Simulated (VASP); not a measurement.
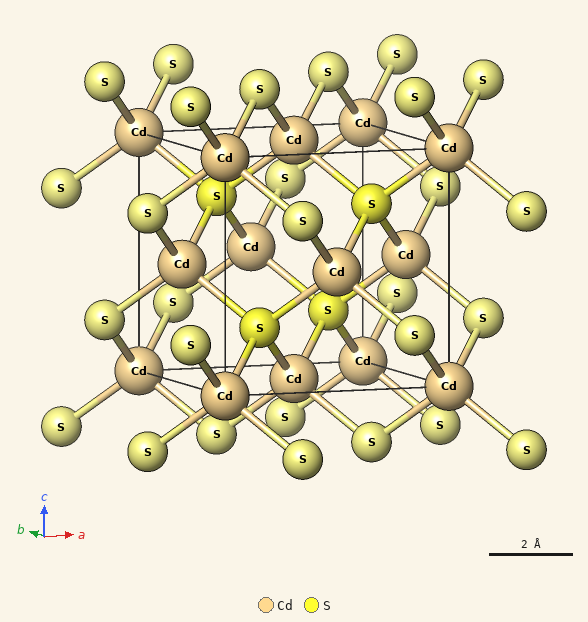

The input geometry (ball-and-stick view of the cell 4 times as large as that of the calculation, set on its symmetry axes, seen slightly off an axis; neighbours outside the cell are drawn fainter). Near neighbours in the crystal (not all of them lie inside the picture): Cd has 4 S at 2.52 Å; S has 4 Cd at 2.52 Å.

## Efg calculation, with input and output: CdS

- system: CdS (2 atoms in the cell)
- method: Kohn-Sham DFT of a periodic cell, PBE, VASP PAW PBE potentials, recommended, no spin polarisation (VASP 6.6.1)

The structure derives from an entry of the Crystallography Open Database. It belongs to a series of runs on one base structure; here: k mesh [4, 4, 4], PAW files.

### OSZICAR
```
N       E                     dE             d eps       ncg     rms          rms(c)
DAV:   1     0.107797815342E+03    0.10780E+03   -0.88944E+03   256   0.101E+03
DAV:   2    -0.253308089606E+01   -0.11033E+03   -0.10479E+03   312   0.257E+02
DAV:   3    -0.661428369512E+01   -0.40812E+01   -0.40719E+01   336   0.510E+01
DAV:   4    -0.663841054258E+01   -0.24127E-01   -0.24126E-01   288   0.385E+00
DAV:   5    -0.663873973863E+01   -0.32920E-03   -0.32919E-03   328   0.434E-01    0.823E+00
DAV:   6    -0.610101199656E+01    0.53773E+00   -0.83120E-01   368   0.117E+01    0.661E+00
DAV:   7    -0.607969513476E+01    0.21317E-01   -0.21010E-01   304   0.313E+00    0.319E+00
DAV:   8    -0.608028736112E+01   -0.59223E-03   -0.20272E-02   288   0.181E+00    0.322E-01
DAV:   9    -0.608021328976E+01    0.74071E-04   -0.24921E-03   304   0.748E-01    0.615E-02
DAV:  10    -0.608033301041E+01   -0.11972E-03   -0.27370E-04   264   0.182E-01    0.680E-02
DAV:  11    -0.608042340472E+01   -0.90394E-04   -0.14042E-04   264   0.978E-02    0.205E-02
DAV:  12    -0.608041500860E+01    0.83961E-05   -0.28910E-05   360   0.722E-02    0.109E-02
DAV:  13    -0.608041655185E+01   -0.15433E-05   -0.54225E-06   264   0.141E-02    0.149E-02
DAV:  14    -0.608041615528E+01    0.39657E-06   -0.47968E-07   344   0.394E-03    0.545E-03
DAV:  15    -0.608041614208E+01    0.13197E-07   -0.32127E-08   296   0.116E-03    0.247E-03
DAV:  16    -0.608041610186E+01    0.40223E-07   -0.13360E-08   288   0.775E-04    0.425E-04
DAV:  17    -0.608041609807E+01    0.37928E-08   -0.22811E-09   144   0.353E-04
   1 F= -.60804161E+01 E0= -.60804161E+01  d E =-.301152E-13
```

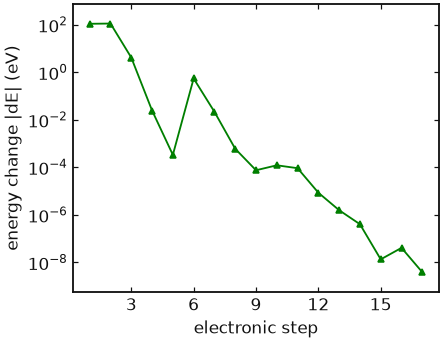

Convergence of the self-consistent field: energy change |dE| against the electronic step. It takes 17 electronic steps. The density is held fixed in the first few steps, and dE rises again when its update begins.

### Parts of OUTCAR
```
SYSTEM = CdS
   EDIFF = 1E-8
   ENCUT = 520
   GGA = PE
   ISIF = 2
   ISMEAR = -1
   LASPH = .TRUE.
   LREAL = .FALSE.
   NELM = 100
   PREC = Accurate

 ion  position               nearest neighbor table
   1  0.000  0.000  0.000-   2 2.52   2 2.52   2 2.52   2 2.52
   2  0.750  0.750  0.750-   1 2.52   1 2.52   1 2.52   1 2.52

  LATTYP: Found a face centered cubic cell.
 ALAT       =     5.8200000000

  Lattice vectors:

 A1 = (   0.0000000000,   2.9100000000,   2.9100000000)
 A2 = (   2.9100000000,   0.0000000000,   2.9100000000)
 A3 = (   2.9100000000,   2.9100000000,   0.0000000000)

Analysis of symmetry for initial positions (statically):
=====================================================================
 Subroutine PRICEL returns:
 Original cell was already a primitive cell.

 Routine SETGRP: Setting up the symmetry group for a
 face centered cubic supercell.

 Subroutine GETGRP returns: Found 24 space group operations
 (whereof 24 operations were pure point group operations)
 out of a pool of 48 trial point group operations.

The static configuration has the point symmetry T_d .

Analysis of symmetry for dynamics (positions and initial velocities):
=====================================================================
 Subroutine PRICEL returns:
 Original cell was already a primitive cell.

 Routine SETGRP: Setting up the symmetry group for a
 face centered cubic supercell.

 Subroutine GETGRP returns: Found 24 space group operations
 (whereof 24 operations were pure point group operations)
 out of a pool of 48 trial point group operations.

The dynamic configuration has the point symmetry T_d .

 Subroutine INISYM returns: Found 24 space group operations
 (whereof 24 operations are pure point group operations),
 and found     1 'primitive' translations

----------------------------------------------------------------------------------------

                                     Primitive cell

  volume of cell :      49.2843

  direct lattice vectors                    reciprocal lattice vectors
     0.000000000  2.910000000  2.910000000    -0.171821306  0.171821306  0.171821306
     2.910000000  0.000000000  2.910000000     0.171821306 -0.171821306  0.171821306
     2.910000000  2.910000000  0.000000000     0.171821306  0.171821306 -0.171821306

  length of vectors
     4.115361467  4.115361467  4.115361467     0.297603232  0.297603232  0.297603232

  position of ions in fractional coordinates (direct lattice)
     0.000000000  0.000000000  0.000000000
     0.750000000  0.750000000  0.750000000

  ion indices of the primitive-cell ions
   primitive index   ion index
                 1           1
                 2           2

----------------------------------------------------------------------------------------

 KPOINTS: k-points

Automatic generation of k-mesh.
 Grid dimensions read from file:
 generate k-points for:    4    4    4

 Generating k-lattice:

  Cartesian coordinates                     Fractional coordinates (reciprocal lattice)
    -0.042955326  0.042955326  0.042955326     0.250000000  0.000000000  0.000000000
     0.042955326 -0.042955326  0.042955326     0.000000000  0.250000000  0.000000000
     0.042955326  0.042955326 -0.042955326     0.000000000  0.000000000  0.250000000

  Length of vectors
     0.074400808  0.074400808  0.074400808

  Shift w.r.t. Gamma in fractional coordinates (k-lattice)
     0.000000000  0.000000000  0.000000000

 Subroutine IBZKPT returns following result:
 ===========================================

 Found      8 irreducible k-points:

 Following reciprocal coordinates:
            Coordinates               Weight
  0.000000  0.000000  0.000000      1.000000
  0.250000  0.000000  0.000000      8.000000
  0.500000  0.000000  0.000000      4.000000
  0.250000  0.250000  0.000000      6.000000
  0.500000  0.250000  0.000000     24.000000
 -0.250000  0.250000  0.000000     12.000000
  0.500000  0.500000  0.000000      3.000000
 -0.250000  0.500000  0.250000      6.000000
   k-points           NKPTS =      8   k-points in BZ     NKDIM =      8   number of bands    NBANDS=     16
   number of dos      NEDOS =    301   number of ions     NIONS =      2
   total plane-waves  NPLWV =  32768
   dimension x,y,z NGX =    32 NGY =   32 NGZ =   32
   dimension x,y,z NGXF=    64 NGYF=   64 NGZF=   64
   ions per type =               1   1
   NGX,Y,Z   is equivalent  to a cutoff of  12.93, 12.93, 12.93 a.u.
   NGXF,Y,Z  is equivalent  to a cutoff of  25.85, 25.85, 25.85 a.u.
 SYSTEM =  CdS
   PREC   = accura    normal or accurate (medium, high low for compatibility)
   ISTART =      0    job   : 0-new  1-cont  2-samecut
   ICHARG =      2    charge: 1-file 2-atom 10-const
   ISPIN  =      1    spin polarized calculation?
   LNONCOLLINEAR =      F non collinear calculations
   LSORBIT =      F    spin-orbit coupling
   LASPH  =      T    aspherical Exc in radial PAW
   ENCUT  =  520.0 eV  38.22 Ry    6.18 a.u.   7.65  7.65  7.65*2*pi/ulx,y,z
   NELM   =    100;   NELMIN=  2; NELMDL= -5     # of ELM steps
   EDIFF  = 0.1E-07   stopping-criterion for ELM
   LREAL  =      F    real-space projection
   EDIFFG = 0.1E-06   stopping-criterion for IOM
   NSW    =      0    number of steps for IOM
   IBRION =     -1    ionic relax: 0-MD 1-quasi-New 2-CG
   NFREE  =      0    steps in history (QN), initial steepest desc. (CG)
   ISIF   =      2    stress and relaxation
   ISYM   =      2    0-nonsym 1-usesym 2-fastsym
   POTIM  = 0.5000    time-step for ionic-motion
   TEBEG  =    0.0;   TEEND  =   0.0 temperature during run
   PSTRESS=    0.0 pullay stress
   NELECT =      18.0000    total number of electrons
   NUPDOWN=      -1.0000    fix difference up-down
   EMIN   =  10.00;   EMAX   =-10.00  energy-range for DOS
   EFERMI =   0.00;   METHOD = LEGACY
   ISMEAR =    -1;   SIGMA  =   0.01  broadening in eV -4-tet -1-fermi 0-gaus
   EFERMI_NEDOS =   21; number of points for ismear=-14 and -15
   IALGO  =     38    algorithm
   IMIX   =      4    mixing-type and parameters
     AMIX     =   0.40;   BMIX     =  1.00
     AMIX_MAG =   1.60;   BMIX_MAG =  1.00
  volume/ion in A,a.u.               =      24.64       166.29
  Fermi-wavevector in a.u.,A,eV,Ry     =   1.170207  2.211371 18.631605  1.369384
  Thomas-Fermi vector in A             =   2.306669
   LORBIT       =      0    0 simple, 1 ext, 2 COOP (PROOUT), +10 PAW based schemes
   GGA     = PE    functional components
   LHFCALC =     F    Hartree Fock is set to
   AEXX    =    0.0000 exact exchange contribution
   IVDW    =     0    specifies the selected vdW correction
   LEPSILON=     F    determine dielectric tensor
   LRPA    =     F    only Hartree local field effects (RPA)
 non-spin polarized calculation
  energy-cutoff  :      520.00
  volume of cell :       49.28
 maximum number of plane-waves:      1363
 NGX is ok and might be reduce to    32
   NGX = 15   NGY = 15   NGZ = 15

 number of electron      18.0000003 magnetization

 Free energy of the ion-electron system (eV)
  ---------------------------------------------------
  ext. energy  EPLUGINS =         0.00000000
  ---------------------------------------------------
  free energy    TOTEN  =        -6.08041610 eV

  energy without entropy =       -6.08041610  energy(sigma->0) =       -6.08041610

 E-fermi :   1.6703     XC(G=0):  -9.1717     alpha+bet : -7.1375

 val. band max:        1.3951531841   @ k =   0.0000   0.0000   0.0000
 cond. band min:       2.5485073818   @ k =   0.0000   0.0000   0.0000
 fundamental gap:      1.1533541977
 Fermi energy:         1.6702704387

 k-point     1 :       0.0000    0.0000    0.0000
  band No.  band energies     occupation
      1     -11.0138      2.00000
      2      -6.3787      2.00000
      3      -6.3787      2.00000
      4      -6.3787      2.00000
      5      -5.8921      2.00000
      6      -5.8921      2.00000
      7       1.3952      2.00000
      8       1.3952      2.00000
      9       1.3952      2.00000
     10       2.5485      0.00000
     11       7.9244      0.00000
     12       7.9244      0.00000
     13       7.9244      0.00000
     14      12.8619      0.00000
     15      12.8741      0.00000
     16      12.8741      0.00000

 k-point     2 :       0.2500    0.0000    0.0000
  band No.  band energies     occupation
      1     -10.7973      2.00000
      2      -6.3063      2.00000
      3      -6.3063      2.00000
      4      -6.1299      2.00000
      5      -5.8877      2.00000
      6      -5.8877      2.00000
      7      -1.1228      2.00000
      8       0.9922      2.00000
      9       0.9922      2.00000
     10       4.1844      0.00000
     11       7.6966      0.00000
     12       8.4334      0.00000
     13       8.4334      0.00000
     14      12.0370      0.00000
     15      12.0370      0.00000
     16      12.7358      0.00000

 k-point     3 :       0.5000    0.0000    0.0000
  band No.  band energies     occupation
      1     -10.5812      2.00000
      2      -6.2566      2.00000
      3      -6.2566      2.00000
      4      -5.8534      2.00000
      5      -5.8534      2.00000
      6      -5.5038      2.00000
      7      -3.0576      2.00000
      8       0.6324      2.00000
      9       0.6324      2.00000
     10       4.4085      0.00000
     11       8.3922      0.00000
     12       8.3922      0.00000
     13       8.8898      0.00000
     14      12.4961      0.00000
     15      13.9506      0.00000
     16      13.9506      0.00000

 k-point     4 :       0.2500    0.2500    0.0000
  band No.  band energies     occupation
      1     -10.7271      2.00000
      2      -6.2168      2.00000
      3      -6.2168      2.00000
      4      -6.2058      2.00000
      5      -5.9089      2.00000
      6      -5.8478      2.00000
      7      -0.9378      2.00000
      8       0.3579      2.00000
      9       0.3579      2.00000
     10       5.0074      0.00000
     11       6.2022      0.00000
     12       9.5472      0.00000
     13       9.5472      0.00000
     14       9.8157      0.00000
     15      13.2483      0.00000
     16      16.1336      0.00000

 k-point     5 :       0.5000    0.2500    0.0000
  band No.  band energies     occupation
      1     -10.5159      2.00000
      2      -6.2027      2.00000
      3      -6.1374      2.00000
      4      -5.9843      2.00000
      5      -5.8383      2.00000
      6      -5.4706      2.00000
      7      -2.5120      2.00000
      8      -0.5984      2.00000
      9       0.0281      2.00000
     10       5.6088      0.00000
     11       6.8882      0.00000
     12       8.9985      0.00000
     13       9.8217      0.00000
     14      11.8613      0.00000
     15      14.0665      0.00000
     16      15.0400      0.00000

 k-point     6 :      -0.2500    0.2500    0.0000
  band No.  band energies     occupation
      1     -10.5849      2.00000
      2      -6.2245      2.00000
      3      -6.2105      2.00000
      4      -5.9180      2.00000
      5      -5.9038      2.00000
      6      -5.6366      2.00000
      7      -2.1274      2.00000
      8      -0.6684      2.00000
      9       0.6139      2.00000
     10       5.6995      0.00000
     11       7.5404      0.00000
     12       8.1427      0.00000
     13       9.0852      0.00000
     14      11.6381      0.00000
     15      13.7595      0.00000
     16      14.7783      0.00000

 k-point     7 :       0.5000    0.5000    0.0000
  band No.  band energies     occupation
      1     -10.4477      2.00000
      2      -6.1645      2.00000
      3      -6.0237      2.00000
      4      -6.0237      2.00000
      5      -5.8031      2.00000
      6      -5.4380      2.00000
      7      -2.5970      2.00000
      8      -0.5115      2.00000
      9      -0.5115      2.00000
     10       4.9218      0.00000
     11       5.7432      0.00000
     12      10.6555      0.00000
     13      12.2063      0.00000
     14      12.2063      0.00000
     15      13.7530      0.00000
     16      14.9039      0.00000

 k-point     8 :      -0.2500    0.5000    0.2500
  band No.  band energies     occupation
      1     -10.4495      2.00000
      2      -6.1441      2.00000
      3      -6.1222      2.00000
      4      -5.9318      2.00000
      5      -5.8848      2.00000
      6      -5.2476      2.00000
      7      -2.5447      2.00000
      8      -0.9070      2.00000
      9      -0.8258      2.00000
     10       6.8224      0.00000
     11       6.8503      0.00000
     12       8.6413      0.00000
     13       9.4591      0.00000
     14      12.5317      0.00000
     15      14.6330      0.00000
     16      14.7323      0.00000

------------------------ aborting loop because EDIFF is reached ----------------------------------------

  FORCE on cell =-STRESS in cart. coord.  units (eV):
  Direction    XX          YY          ZZ          XY          YZ          ZX
  --------------------------------------------------------------------------------------
  -------------------------------------------------------------------------------------
  Total        1.1803264      1.1803264      1.1803264      0.0000000     -0.0000000      0.0000000
  in kB       38.3710561     38.3710561     38.3710561      0.0000000     -0.0000000      0.0000000
  external PRESSURE =      38.3710561 kB  Pullay stress =       0.0000000 kB

 VOLUME and BASIS-vectors are now :
 -----------------------------------------------------------------------------
  energy-cutoff  :      520.00
  volume of cell :       49.28
      direct lattice vectors                 reciprocal lattice vectors
     0.000000000  2.910000000  2.910000000    -0.171821306  0.171821306  0.171821306
     2.910000000  0.000000000  2.910000000     0.171821306 -0.171821306  0.171821306
     2.910000000  2.910000000  0.000000000     0.171821306  0.171821306 -0.171821306

 POSITION                                       TOTAL-FORCE (eV/Angst)
 -----------------------------------------------------------------------------------
      0.00000      0.00000      0.00000        -0.000000     -0.000000     -0.000000
      4.36500      4.36500      4.36500         0.000000      0.000000      0.000000
 -----------------------------------------------------------------------------------
    total drift:                                0.000000      0.000000      0.000000

  FREE ENERGIE OF THE ION-ELECTRON SYSTEM (eV)
  ---------------------------------------------------
  free  energy   TOTEN  =        -6.0804160981 eV

  energy  without entropy=       -6.0804160981  energy(sigma->0) =       -6.08041610

 Electric field gradients (V/A^2)
---------------------------------------------------------------------
 ion       V_xx      V_yy      V_zz      V_xy      V_xz      V_yz
---------------------------------------------------------------------
   1      -0.000     0.000    -0.000     0.002     0.002     0.002
   2       0.000     0.000    -0.000    -0.000    -0.000    -0.000
---------------------------------------------------------------------

 Electric field gradients after diagonalization (V/A^2)
 (convention: |V_zz| > |V_xx| > |V_yy|)
----------------------------------------------------------------------
 ion       V_xx      V_yy      V_zz     asymmetry (V_yy - V_xx)/ V_zz
----------------------------------------------------------------------
   1      -0.002    -0.002     0.004       0.000
   2       0.000     0.000    -0.000       0.000
----------------------------------------------------------------------

           NMR quadrupolar parameters

 Cq : quadrupolar parameter    Cq=e*Q*V_zz/h
 eta: asymmetry parameters     (V_yy - V_xx)/ V_zz
 Q  : nuclear electric quadrupole moment in mb (millibarn)
----------------------------------------------------------------------
 ion       Cq(MHz)       eta       Q (mb)
----------------------------------------------------------------------
   1       0.000       0.000       1.000
   2      -0.000       0.000       1.000
----------------------------------------------------------------------
```

### CONTCAR
```
CdS
   1.00000000000000
     0.0000000000000000    2.9100000000000001    2.9100000000000001
     2.9100000000000001    0.0000000000000000    2.9100000000000001
     2.9100000000000001    2.9100000000000001    0.0000000000000000
  Cd              S
     1     1
Direct
     0.0000000000000000    0.0000000000000000    0.0000000000000000
     0.7500000000000000    0.7500000000000000    0.7500000000000000

  0.00000000E+00  0.00000000E+00  0.00000000E+00
  0.00000000E+00  0.00000000E+00  0.00000000E+00
```

The run was set up as follows.

### INCAR
```
SYSTEM = CdS
  ALGO = Normal
  EDIFF = 1E-8
  ENCUT = 520
  GGA = PE
  ISIF = 2
  ISMEAR = -1
  LASPH = .TRUE.
  LCHARG = .FALSE.
  LEFG = .TRUE.
  LREAL = .FALSE.
  LWAVE = .FALSE.
  NBANDS = 16
  NELM = 100
  PREC = Accurate
  SIGMA = 0.01
```

### KPOINTS
```
k-points
0
G
  4 4 4
  0 0 0
```

### POSCAR
```
CdS
1.0
    0.0000000000      2.9100000000      2.9100000000
    2.9100000000      0.0000000000      2.9100000000
    2.9100000000      2.9100000000      0.0000000000
Cd S
1 1
Direct
    0.0000000000      0.0000000000      0.0000000000
    0.7500000000      0.7500000000      0.7500000000
```

Launch command:
```bash
cat potpaw_PBE.64/Cd/POTCAR potpaw_PBE.64/S/POTCAR > POTCAR
mpirun -np 1 vasp_std > vasp.out
```

### Summary

```csv
quantity,value
outcome,converged
space group (tolerance 0.01 Å),F-43m (216)
electrons treated,18
free energy,−6.0804 eV
Fermi energy of the self-consistent step,1.670 eV
gap on the k-point mesh,1.15 eV
pressure,3.84 GPa
largest force (length of the vector),under 0.001 eV/Å
hardware,"1 thread of Intel Xeon (Granite Rapids), 64 GiB of memory available, shared host"
wall time,4.6 s
peak memory,0.17 GiB
```
